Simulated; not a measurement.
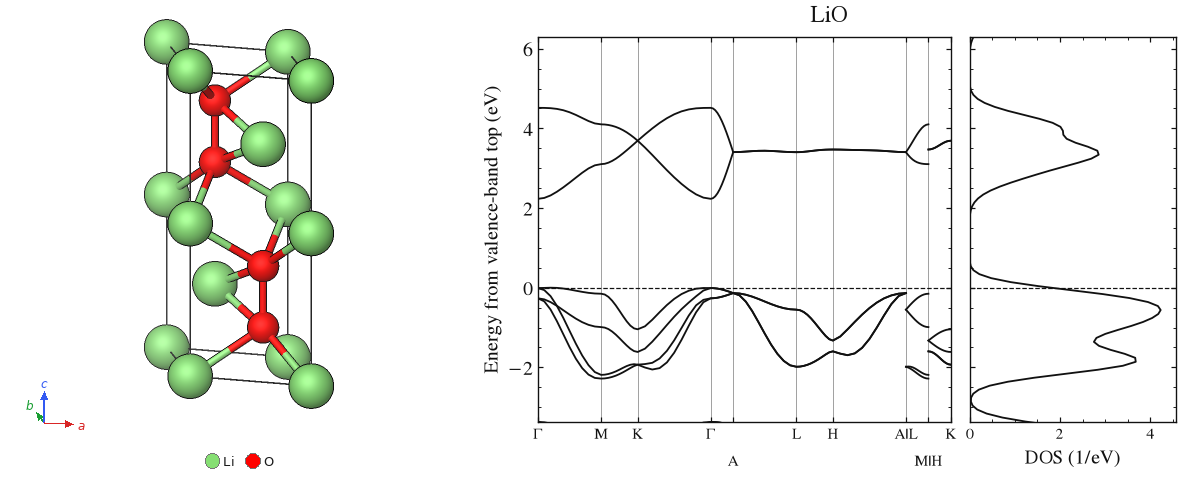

Band structure and density of states, beside the structure. Energies are counted from the top of the valence band. The DOS curve is built from the levels of the k mesh with Gaussians 0.55 eV wide, which also blur the band edges; ripples of that width can come from the mesh.

The material is LiO, space group P6_3/mmc, 8 atoms in the cell, relaxed with r2SCAN; a = 3.112 Å, c = 7.595 Å (hexagonal axes).

Level of theory: PBE, built-in PAW set, no spin polarisation, no spin-orbit coupling, 12×12×4 k mesh, 420 eV cutoff, Fermi-Dirac smearing of 0.02 eV.

Metal, semiconductor or insulator, and what is the gap?

The material is gapped. The gap along this path is 2.23 eV, from the valence-band top between Γ and M to the conduction-band bottom at Γ; the smallest direct gap, at Γ, is only slightly larger at 2.24 eV. At Γ the top valence band lies only 0.01 eV lower.

What are the direct gaps at H, Γ and K?

The direct gaps are 4.80 eV at H, 2.24 eV at Γ and 4.74 eV at K.

LDA, GGA and most meta-GGA functionals understate gaps. The cell is at 4 GPa in this functional. The cell comes from a database of computed structures, and whether it is the stable form of this composition wasn't checked.

Cost: the PBE band structure behind this (8 atoms in its input) took 1.6 s (wall time) on 4 threads of Intel Xeon Platinum 8488C (Sapphire Rapids), with a peak memory of 0.46 GiB. Command: `dft run input.yaml --threads 4 --pin off --max-ram 6451MiB --backend cpu --events-out ev --progress --plain --runs-dir out`. The host was shared with other jobs. The program was a development build.
